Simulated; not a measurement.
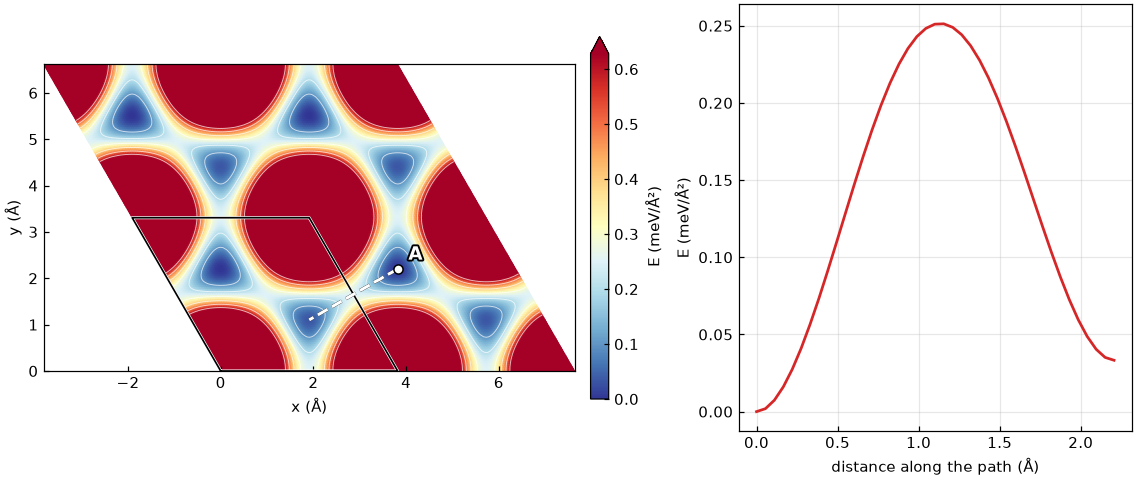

A bilayer of two YBrO sheets (12 atoms in the cell). 
- The upper layer of a bilayer is slid over the lower one; relaxed at each slide: nothing; the origin of the map has Br7 above Br6; the distance between the facing planes is held at 3.63 Å.
- Places are given modulo a cell vector. The map is drawn in real space over the plane of the slide.
- The scan uses a 6 × 6 grid; 10 points were computed and 26 follow by symmetry.
- Energies are in meV/Å², from the lowest grid point.
- At a held distance the lowest stacking need not be the one that binds best once the distance relaxes.
- The calculation used DFT PBE+D3(BJ), scalar-relativistic, plane waves, PAW. Settings: cutoff 420 eV, k-mesh 9×9×1, gaussian smearing 0.05 eV, no spin polarisation.

Drawn: a smooth colour map with a few white contour lines, a line along the lowest path, the outline of one cell of the 2 × 2 shown, one colour for all values above the top of the scale, the energy along the path at the right, the start A. Between grid points the surface is interpolated.

**Describe the path and its barrier.**

The easiest path leads from the well at (2/6, 4/6) of the cell vectors to the well at (4/6, 2/6) of the cell vectors, about 0.033 meV/Å² higher. Its highest point lies about 0.25 meV/Å² above the bottom of the first well on the interpolated surface, at (0/6, 3/6) of the cell vectors. Seen from the upper well the barrier is about 0.22 meV/Å². This is the barrier on the constrained surface; relaxing the other coordinates would change it.

Cost: the run behind this (12 atoms in its input) took 11 min of wall time on one thread of Intel Xeon Platinum 8488C (Sapphire Rapids). Launch command: `dft run input.yaml --threads 1 --pin off --max-ram 3072MiB --backend cpu --events-out ev --progress --plain --runs-dir out`. The host was shared with other jobs. The program was a development build.
